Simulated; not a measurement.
# From Cu to Ni

System: Cu (P6₃/mmc, 4 atoms in the cell).
Method of the first run: DFT PBE, scalar-relativistic, plane waves, PAW, no spin polarisation.
System of the second run: Ni (4 atoms in the cell).

On the first run: The structure was made by swapping elements on the sites of another compound; it need not be a known phase. On the second run: The structure was made by swapping elements on the sites of another compound; it need not be a known phase. It belongs to a series of runs on one base structure; here: Cd -> Ni on all its sites, cell and atoms relaxed. Text and figures count atoms from 1; the logs count them from 0 in places.

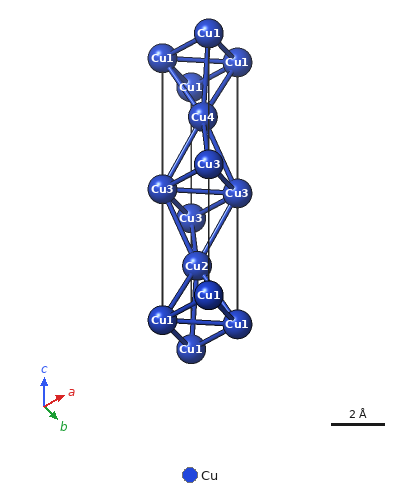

**Figure 1.** The input geometry (ball-and-stick view of the cell of the calculation, seen at an oblique angle; atoms are numbered from 1 in the order of the input). Near neighbours in the crystal (not all of them lie inside the picture): Cu has 12 Cu at 2.86 to 3.18 Å.

Input, the first run:
```yaml
crystal:
  lattice:
    - [2.8585282606, 0.0, 0.0]
    - [-1.4292641303, 2.4755580911, 0.0]
    - [0.0, 0.0, 10.8790211253]
  atoms:
    - { symbol: Cu, position: [0.0, 0.0, 0.0] }
    - { symbol: Cu, position: [0.3333333333, 0.6666666667, 0.25] }
    - { symbol: Cu, position: [0.0, 0.0, 0.5] }
    - { symbol: Cu, position: [0.6666666667, 0.3333333333, 0.75] }
basis:
  ecutwfc: 420
kpoints:
  mp_grid: { grid: [12, 12, 2] }
hamiltonian:
  xc: pbe
scf:
  occupations: { method: gaussian, width: 0.1 }
output:
  forces: true
  stress: true
  eigenvalues: true
relax:
  adjacent_minimum: "off"
  f_tol: 0.05
  max_steps: 60
  cell: { stress_tol: 0.5 }
```

Launched with:
```bash
dft run input.yaml --threads 1 --pin off --max-ram 2560MiB --backend cpu --events-out ev --progress --plain --runs-dir out
```

Hardware: 1 thread of Intel Xeon @ 2.50GHz (Skylake/Cascade Lake), 128 GiB of memory available, shared host.

Output, shortened to warnings, some set-up lines, iterations and results (the first run):
```
Basis set: ecut = 420 eV, 1477 PW (Γ), exchange–correlation on 40×40×150 points (8 copies of the dense FFT grid, shifted against one another)
Symmetry: 24 space group operations
k-points: 38 of 288
Initial density: superposition of atomic densities (neutral atoms: chi_scale 0, normalization atom), corrected by the library's trained network
[...]
SCF iter   1: F=—  HF=-26497.719903 eV  |F-HF|=—  |Δ(HF+E_count)|=         —  Δρ=3.44e-3  dr2=5.61e-3  ethr=1.77e-3  ⟨swp⟩=5.6  Hψ=5849  notcnv=0  defer=32
SCF iter   2: F=—  HF=-26497.718720 eV  |F-HF|=—  |Δ(HF+E_count)|=   1.18e-3  Δρ=9.17e-4  dr2=5.28e-4  ethr=7.39e-6  ⟨swp⟩=2.1  Hψ=2840  notcnv=0  defer=31
SCF iter   3: F=—  HF=-26497.718522 eV  |F-HF|=—  |Δ(HF+E_count)|=   1.98e-4  Δρ=6.01e-4  dr2=2.45e-4  ethr=6.95e-7  ⟨swp⟩=1.0  Hψ=1657  notcnv=0  defer=31
SCF iter   4: F=—  HF=-26497.718472 eV  |F-HF|=—  |Δ(HF+E_count)|=   5.03e-5  Δρ=1.10e-4  dr2=1.06e-5  ethr=3.22e-7  ⟨swp⟩=2.2  Hψ=2237  notcnv=0  defer=31
SCF iter   5: F=—  HF=-26497.718472 eV  |F-HF|=—  |Δ(HF+E_count)|=   1.79e-7  Δρ=4.12e-5  dr2=1.76e-6  ethr=1.40e-8  ⟨swp⟩=2.0  Hψ=2497  notcnv=0  defer=31
[... 61 lines ...]
SCF iter   5: F=—  HF=-26500.662330 eV  |F-HF|=—  |Δ(HF+E_count)|=   1.75e-6  Δρ=9.57e-6  dr2=8.59e-9  ethr=2.77e-10  ⟨swp⟩=2.0  Hψ=3197  notcnv=0
SCF iter   6: F=—  HF=-26500.662330 eV  |F-HF|=—  |Δ(HF+E_count)|=   1.06e-7  Δρ=4.81e-6  dr2=5.82e-9  ethr=5.26e-12  ⟨swp⟩=4.4  Hψ=6403  notcnv=0
SCF iter   7: F=-26500.662330 eV  HF=-26500.662330 eV  |F-HF|=1.20e-10  |Δ(HF+E_count)|=  3.75e-10  Δρ=1.11e-6  dr2=5.03e-10  ethr=5.26e-12  ⟨swp⟩=4.0  Hψ=5909  notcnv=0
SCF 8 converged in 7 iterations: F = -26500.662330 eV  dr2 = 5.03e-10
relax step   8: F+E_penalty+E_count = -26500.66233020 eV  Δ(F+E_penalty+E_count) = +1.244e-2 eV  max|allowed force component| = 8.674e-18 eV/Å  Δτ_max = 0.0000 Å  P = +0.132 …
basis re-selected at this cell: Δ(F+E_penalty+E_count) = +1.244e-2 eV, ΔP = -0.015 GPa vs the last step (what re-selecting the basis moved, of the pressure what is left beyond the Pulay correction that the steps carried, after the strain that the cell walked since its last selection, with what the …
SCF converged after 7 iterations
Free energy (F): -26500.662330 eV
Harris-Foulkes:  -26500.662330 eV  (|F-HF|=1.20e-10)
Internal energy: -26500.644511 eV  (E = F + TS)
E sigma→0 (E₀):  -26500.653420 eV
Entropy (-TS):   -0.017820 eV (-4.455 meV/atom)
Fermi energy:    16.393606 eV
--- Per-component energies (eV) ---
  E_band       = -1454.716197
  E_kinetic    = 1199.147664
  E_local      = -16289.593262  (includes V_loc(G=0)·N_el)
  E_nonlocal   = 1559.306513
  E_hartree    = 7172.901517
  E_xc         = -357.960067
  E_vxc        = -461.920892  (∫ρ·V_xc dr)
  E_paw        = -6651.560376  (= ΣΔE_a)
  E_vpaw       = -1807.458165  (= ΣTr[D̂ρ^β])
  E_aug_tail   = 0.000969  (compensation charges beyond the density's cutoff)
  E_ewald      = -13132.887468
  E_smearing   = -0.017820  (= −TS)
  E_closure    = -0.000000  (closes the sum)
  Σ components = -26500.662330   (vs F -26500.662330, Δ=0.00e0)
--- Forces (eV/Å), atoms counted from 1 ---
  atom   1  Cu    -0.00000000     0.00000000    -0.00000000
  atom   2  Cu     0.00000000     0.00000000     0.00000000
  atom   3  Cu    -0.00000000     0.00000000     0.00000000
  atom   4  Cu    -0.00000000    -0.00000000    -0.00000000
  max |Σ_I F_I| component: 2.31e-18 eV/Å
--- Stress (GPa, compression-positive) ---
        0.377057      -0.000000      -0.000000
       -0.000000       0.377057      -0.000000
       -0.000000      -0.000000      -0.358508
  P = ⅓ Tr σ = 0.1319 GPa (1.319 kbar)
--- Relaxed structure (7 steps of the walk, 7 accepted, 1 SCFs on fresh bases) ---
  F+E_penalty+E_count = -26500.66233020 eV   max|allowed force component| = 8.674e-18 eV/Å   (the final SCF, on the basis selected at the relaxed cell)
  cell:  # Å, volume = 47.8122 Å³
    - [2.564166163476525, -3.451039239323006e-34, 1.751505934938714e-17]
[...]
```

For the second run the input was changed thus:
```diff
-    - [2.8585282606, 0.0, 0.0]
-    - [-1.4292641303, 2.4755580911, 0.0]
-    - [0.0, 0.0, 10.8790211253]
+    - [2.741396052, 0.0, 0.0]
+    - [-1.370698026, 2.3741186229, 0.0]
+    - [0.0, 0.0, 10.4332379614]
-    - { symbol: Cu, position: [0.0, 0.0, 0.0] }
-    - { symbol: Cu, position: [0.3333333333, 0.6666666667, 0.25] }
-    - { symbol: Cu, position: [0.0, 0.0, 0.5] }
-    - { symbol: Cu, position: [0.6666666667, 0.3333333333, 0.75] }
+    - { symbol: Ni, position: [0.0, 0.0, 0.0], spin: 0.91 }
+    - { symbol: Ni, position: [0.3333333333, 0.6666666667, 0.25], spin: 0.91 }
+    - { symbol: Ni, position: [0.0, 0.0, 0.5], spin: 0.91 }
+    - { symbol: Ni, position: [0.6666666667, 0.3333333333, 0.75], spin: 0.91 }
+  populations: true
+magnetization:
+  spin_polarized: true
```

What does this change do to the results?

The total energies belong to different systems, so their difference says nothing on which is more stable or more accurate. The volume per atom goes from 11.95 to 10.93 Å³. With spin allowed, the absolute moment of the cell comes to 3.20 μB. The SCF takes 98 iterations over all geometry steps against 55. On the same kind of shared host the second run took about 3.4 times as long. The two runs start from different initial densities, which also moves the count.

Output, shortened to warnings, some set-up lines, iterations and results (the second run):
```
Basis set: ecut = 420 eV, 1325 PW (Γ), exchange–correlation on 40×40×144 points (8 copies of the dense FFT grid, shifted against one another)
Symmetry: 24 space group operations
k-points: 38 of 288
Initial density: superposition of atomic densities (chi_scale 0.1, normalization cell)
[...]
SCF iter   1: F=—  HF=-23351.715607 eV  |F-HF|=—  |Δ(HF+E_count)|=         —  Δρ=3.35e-2 (↑3.35e-2 ↓1.27e-2)  dr2=3.44e-1  dr2_m=2.12e-1  M=3.670 μB ∫|m|=3.928 μB  β_m=0.30  …
SCF iter   2: F=—  HF=-23353.092802 eV  |F-HF|=—  |Δ(HF+E_count)|=    1.38e0  Δρ=2.71e-2 (↑2.71e-2 ↓1.02e-2)  dr2=3.69e-1  dr2_m=1.00e-1  M=3.593 μB ∫|m|=3.921 μB  β_m=0.64  …
SCF iter   3: F=—  HF=-23355.328640 eV  |F-HF|=—  |Δ(HF+E_count)|=    2.24e0  Δρ=8.20e-3 (↑7.71e-3 ↓8.20e-3)  dr2=4.63e-2  dr2_m=2.41e-2  M=3.204 μB ∫|m|=3.792 μB  β_m=0.77  …
SCF iter   4: F=—  HF=-23355.360916 eV  |F-HF|=—  |Δ(HF+E_count)|=         —  Δρ=2.33e-2 (↑8.84e-3 ↓2.33e-2)  dr2=4.62e-1  dr2_m=3.81e-2  M=3.033 μB ∫|m|=3.570 μB  β_m=0.77  …
SCF iter   5: F=—  HF=-23355.312091 eV  |F-HF|=—  |Δ(HF+E_count)|=   4.88e-2  Δρ=3.69e-3 (↑3.69e-3 ↓3.30e-3)  dr2=1.63e-2  dr2_m=3.53e-3  M=3.055 μB ∫|m|=3.601 μB  β_m=0.68  …
[... 106 lines ...]
SCF iter   9: F=—  HF=-23358.853272 eV  |F-HF|=—  |Δ(HF+E_count)|=   1.50e-8  Δρ=2.85e-6 (↑2.35e-6 ↓2.85e-6)  dr2=6.73e-9  dr2_m=2.14e-10  M=2.841 μB ∫|m|=3.197 μB  β_m=0.86  …
SCF iter  10: F=—  HF=-23358.853272 eV  |F-HF|=—  |Δ(HF+E_count)|=   6.13e-9  Δρ=4.42e-7 (↑6.03e-8 ↓4.42e-7)  dr2=8.91e-11  dr2_m=1.81e-11  M=2.841 μB ∫|m|=3.197 μB  β_m=0.93 …
SCF iter  11: F=-23358.853272 eV  HF=-23358.853272 eV  |F-HF|=2.23e-9  |Δ(HF+E_count)|=  1.93e-10  Δρ=1.97e-6 (↑4.61e-7 ↓1.97e-6)  dr2=2.40e-9  dr2_m=2.38e-10  M=2.841 μB …
SCF 9 converged in 11 iterations: F = -23358.853272 eV  dr2 = 2.40e-9
relax step   9: F+E_penalty+E_count = -23358.85327229 eV  Δ(F+E_penalty+E_count) = +8.254e-3 eV  max|allowed force component| = 1.850e-17 eV/Å  Δτ_max = 0.0000 Å  P = +0.014 …
basis re-selected at this cell: Δ(F+E_penalty+E_count) = +8.254e-3 eV, ΔP = +0.011 GPa vs the last step (what re-selecting the basis moved, of the pressure what is left beyond the Pulay correction that the steps carried, after the strain that the cell walked since its last selection, with what the …
SCF converged after 11 iterations
Magnetization: 2.8410 μB (37.4205 up, 34.5795 down)
Absolute magnetization: 3.2003 μB (∫|ρ↑−ρ↓|, with the PAW one-centre terms)
Spin contamination: 0.0310 ħ² per cell (⟨S²⟩ above its minimum at these occupations)
Per-site moments (μB) at R_I (Å): [(0.7473962569952255, 1.0264645528280545), (0.750209393040444, 1.0264645528280545), (0.7473962569952255, 1.0264645528280545), (0.7502093930404439, 1.0264645528280545)]
Free energy (F): -23358.853272 eV
Harris-Foulkes:  -23358.853272 eV  (|F-HF|=2.23e-9)
Internal energy: -23358.821009 eV  (E = F + TS)
E sigma→0 (E₀):  -23358.837141 eV
Entropy (-TS):   -0.032263 eV (-8.066 meV/atom)
Fermi energy:    18.100020 eV
--- Per-component energies (eV) ---
  E_band       = -1144.532035
  E_kinetic    = 1127.778555
  E_local      = -13778.727318  (includes V_loc(G=0)·N_el)
  E_nonlocal   = 2542.114749
  E_hartree    = 5750.596462
  E_xc         = -339.033037
  E_vxc        = -437.170989  (∫ρ·V_xc dr)
  E_paw        = -6518.362608  (= ΣΔE_a)
  E_vpaw       = -2099.720527  (= ΣTr[D̂ρ^β])
  E_aug_tail   = 0.002107  (compensation charges beyond the density's cutoff)
  E_ewald      = -12143.189921
  E_smearing   = -0.032263  (= −TS)
  E_closure    = 0.000000  (closes the sum)
  Σ components = -23358.853272   (vs F -23358.853272, Δ=0.00e0)
--- Forces (eV/Å), atoms counted from 1 ---
  atom   1  Ni     0.00000000    -0.00000000     0.00000000
  atom   2  Ni    -0.00000000    -0.00000000     0.00000000
  atom   3  Ni     0.00000000     0.00000000     0.00000000
  atom   4  Ni    -0.00000000     0.00000000     0.00000000
  max |Σ_I F_I| component: 9.25e-18 eV/Å
--- Stress (GPa, compression-positive) ---
        0.016347       0.000000       0.000000
        0.000000       0.016347       0.000000
        0.000000       0.000000       0.007851
[...]
```

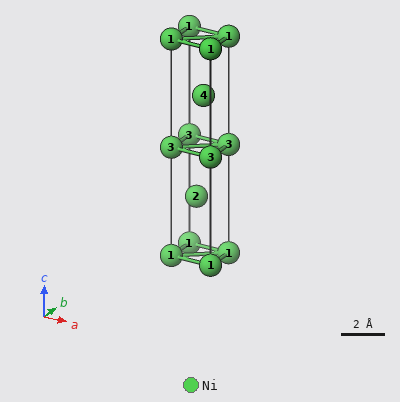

**Figure 2.** The input structure of the second run (ball-and-stick view of the cell of the calculation, seen slightly off an axis; atoms are numbered from 1 in the order of the input).

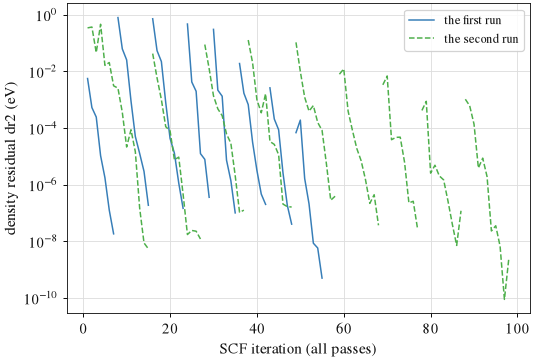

**Figure 3.** Convergence of the two runs: density residual dr2 against the SCF iteration. A break in a curve parts two SCF passes. The first run takes 55 iterations in all, and the second run takes 98.

The two runs side by side:

```tsv
quantity	the first run	the second run
outcome	converged	converged
free energy per atom (eV)	−6625.1656	−5839.7133
energy per atom, smearing taken to zero (eV)	−6625.1634	−5839.7093
gap on the mesh (eV)	0.00	0.00
pressure (GPa)	0.13	0.01
volume per atom (Å³)	11.95	10.93
largest force (eV/Å)	0.000	0.000
SCF iterations	55	98
irreducible k-points	38	38
net moment of the cell (μB)	–	2.84
absolute moment of the cell (μB)	–	3.20
wall time (shared host)	67 s	3.8 min
```
